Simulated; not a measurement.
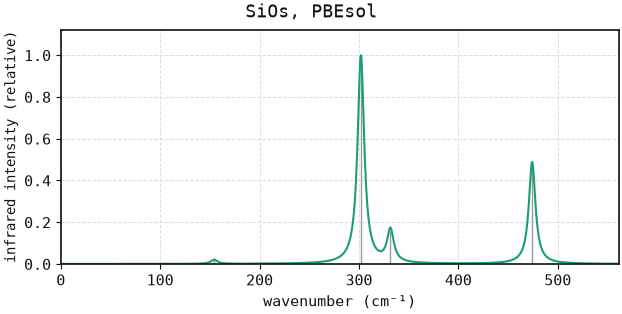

Plotted: infrared spectrum of the zone-centre phonons for SiOs, space group P2_13 (No. 198). Lines are broadened by Lorentzians of 8 cm⁻¹ full width; the spectrum is scaled to its strongest line. These are zero-field (TO) frequencies; inactive modes don't show.

Structure:
```yaml
crystal:
  lattice:
    - [4.74255, 0.00000, 0.00000]
    - [0.00000, 4.74255, 0.00000]
    - [0.00000, 0.00000, 4.74255]
  atoms:
    - { symbol: Si, position: [0.16333, 0.33667, 0.66333] }
    - { symbol: Si, position: [0.33667, 0.66333, 0.16333] }
    - { symbol: Si, position: [0.66333, 0.16333, 0.33667] }
    - { symbol: Si, position: [0.83667, 0.83667, 0.83667] }
    - { symbol: Os, position: [0.87402, 0.62598, 0.37402] }
    - { symbol: Os, position: [0.62598, 0.37402, 0.87402] }
    - { symbol: Os, position: [0.37402, 0.87402, 0.62598] }
    - { symbol: Os, position: [0.12598, 0.12598, 0.12598] }
```

Computed with an electronic-structure code: perturbation theory at the zone centre of a relaxed insulator, optical modes (intensities summed over a level), dielectric tensors and Born charges, a negative frequency is imaginary, spin-unpolarised plane waves. Level: PBEsol.

- periodic directions: 3
- potentials: PAW
- wave cutoff: 420 eV
- k mesh: 4×4×4

### Which are the strongest infrared lines?

The strongest infrared line is at 301.9 cm⁻¹, followed by 474.2 (49 % of it) and 331.7 (16 % of it).

Limits of the calculation: response not fully shown to be converged on the k mesh.

The PBEsol phonon run behind this needed 50 s of wall time on 2 threads of AMD EPYC 7R13 (Zen 3), with a peak memory of 1.2 GiB. The command was `dft run input.yaml --threads 2 --pin off --max-ram 18432MiB --backend cpu --events-out ev --progress --plain --runs-dir out`. The host was shared, so the time is rough. The program was a development build.
